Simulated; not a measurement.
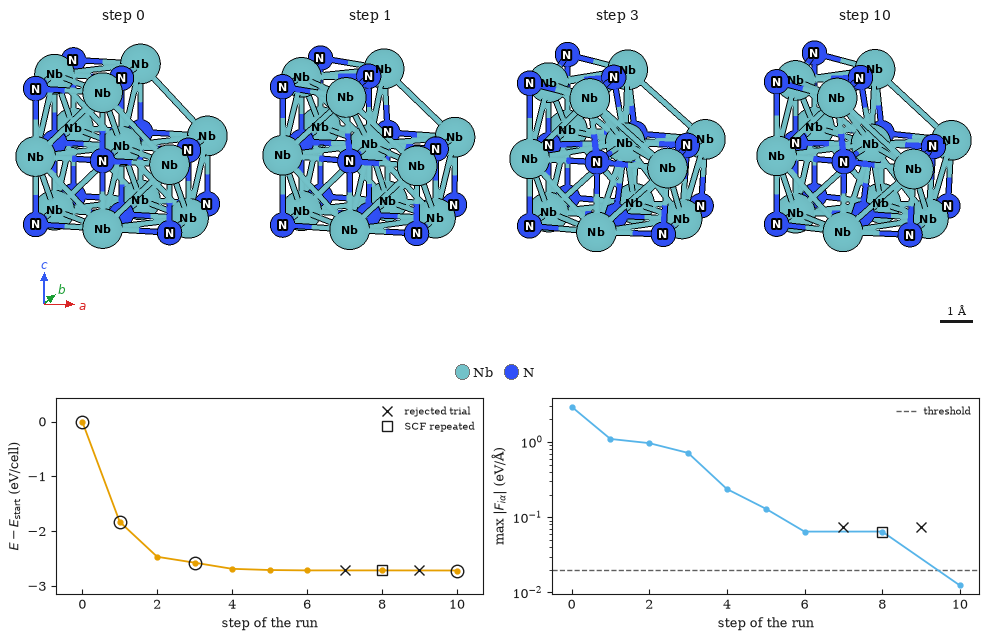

Frames of a constrained relaxation of a slab of composition NbN (cut from the Fm-3m phase), marked on the history of the run. A ball-and-stick model of the atoms within 4.2 Å of the atom that moves most (axes of the 1 × 2 repeat of the cell, outlined in the plane, without the vacuum (origin shifted)), seen slightly off an axis.

Case: stripe over 1.5 of 3 cells, two steps. 12 atoms are held fixed.

All numbers below come from an electronic-structure code, DFT PBE, scalar-relativistic, plane waves, PAW. (plane-wave cutoff 420 eV; k-point mesh 3 × 8 × 1; occupations gaussian; smearing width 0.1 eV; no spin polarisation; dipole correction; atoms relaxed in a fixed cell; force threshold 0.02 eV/Å; at most 45 steps)

Describe the path.

Answer. Over 7 accepted moves (10 points after the start) the energy falls by 2.716 eV per cell of the calculation. The largest force component left free by the constraints goes from 2.9 to 0.012 eV/Å. The line search rejected the trial steps at points 7, 9 of the run, counted from 0. 1 step only repeated the SCF at the same geometry. The largest moves, 0.30 Å, are those of Nb atoms. Largest moves by element: Nb 0.30 Å, N 0.22 Å. The cell stays as it was. Some distances before and after: Nb–Nb 3.127 → 3.459 Å, Nb–Nb 3.127 → 2.826 Å, N–Nb 2.211 → 2.495 Å, Nb–Nb 3.127 → 3.332 Å. Among the angles between lasting bonds that change: Nb–N–Nb 180.0° → 167.1°, Nb–N–Nb 90.0° → 85.4°, Nb–N–Nb 90.0° → 85.8°. From step 0 to 1: Nb atoms move most (0.20 Å), energy −1.829 eV per cell of the calculation. From step 1 to 3: Nb atoms move most (0.29 Å), energy −0.745 eV per cell of the calculation. From step 3 to 10: a Nb atom moves most (0.10 Å), energy −0.143 eV per cell of the calculation.

| step | E − E(0), meV/atom | largest force component, eV/Å | note |
| --- | --- | --- | --- |
| 0 | 0.00 | 2.9377 |  |
| 1 | -43.55 | 1.0946 |  |
| 2 | -58.72 | 0.9630 |  |
| 3 | -61.28 | 0.7142 |  |
| 4 | -63.94 | 0.2367 |  |
| 5 | -64.46 | 0.1297 |  |
| 6 | -64.62 | 0.0643 |  |
| 7 | -64.62 | 0.0740 | rejected |
| 8 | -64.62 | 0.0644 | same geometry, SCF repeated |
| 9 | -64.62 | 0.0739 | rejected |
| 10 | -64.67 | 0.0124 |  |

Time and hardware: a run of the PBE relaxation behind this (42 atoms in its input) needed 8.5 min (wall time) on 4 threads of Intel Xeon 6975P-C (Granite Rapids), with a peak memory of 5.3 GiB. The command was `dft run input.yaml --threads 4 --pin off --max-ram 11264MiB --backend cpu --events-out ev --progress --plain --runs-dir out`. The host was shared, and the program was a development build.
